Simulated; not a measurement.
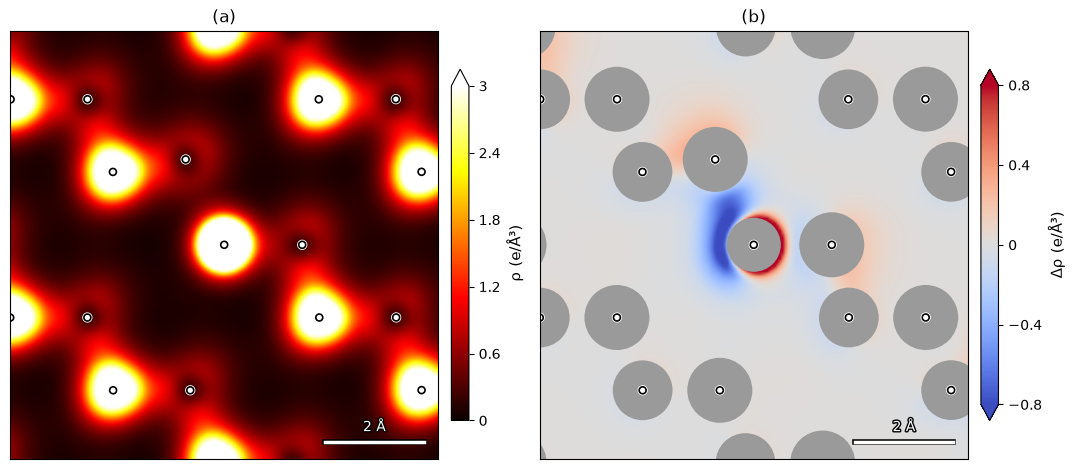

A point defect in BN, in a 54-site supercell (relaxed): (a) valence pseudo-density and (b) its difference from the perfect crystal, on a plane through the defect site (centre) and two of its neighbours; periodic copies of the defect may show near the edges. Circles mark nuclei; grey discs cover the cores in (b).

Host space group F-43m; k mesh 2×2×2, Gaussian smearing of 0.05 eV; spin-polarised. The host cell comes from a database of computed structures, not from a measurement. Periodic copies of the defect are only 7.7 Å apart, so its states may overlap. The defect started at one place with small seeded moments; other sites and spin states weren't tried.

Method: DFT PBE, scalar-relativistic, plane waves, PAW.

> Which defect is it: interstitial H, interstitial Li or F on a nitrogen site?

F on a nitrogen site: the site holds an atom whose density differs from that of its host twins. Counted by group (filled d shells left out), the cell holds 2 valence electrons more than the perfect one, and no moment.

Run times: 2.4 min (neutral defect) and 1.4 s (perfect supercell), on 4 threads of Intel(R) Xeon(R) 6975P-C (Granite Rapids) (shared host).
